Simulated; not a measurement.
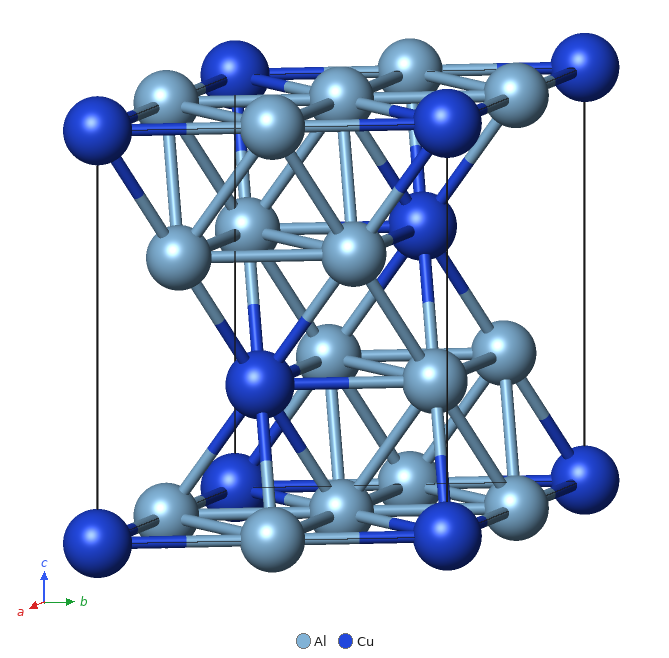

We look at a ball-and-stick model of the crystal slightly off an axis. One conventional unit cell is framed, with atoms on its boundary repeated.

Al₃Cu, space group R-3m (No. 166), a = 5.75 Å, b = 5.75 Å, c = 6.83 Å, α = 90.00°, β = 90.00°, γ = 120.00°.

Calculation details: DFT PBEsol, scalar-relativistic, plane waves, PAW; a 420 eV plane-wave basis, k-points about 0.17 Å⁻¹ apart, Gaussian smearing of 0.1 eV, no spin polarisation.

What is the electronic character?

No gap: in this calculation bands cross the Fermi level.

Give the pressure and its sign.

The computed pressure is -8.1 GPa (stretched: it would shrink).

Provenance: a structure listed in the Materials Project. The cell was then strained or its atoms displaced on purpose. The program was used for an electronic-structure calculation on it.

At this level of theory the cell isn't at rest (stretched, at -8 GPa), so its distances can differ from those at equilibrium, the more so the softer the solid.

Time and hardware: the PBEsol single point behind this (4 atoms in its input) took 12 s on one thread (processor not recorded). Command: `dft run input.yaml --threads 1 --pin off --max-ram 1331MiB --backend cpu --events-out ev --progress --plain --runs-dir out`. The program was a development build.
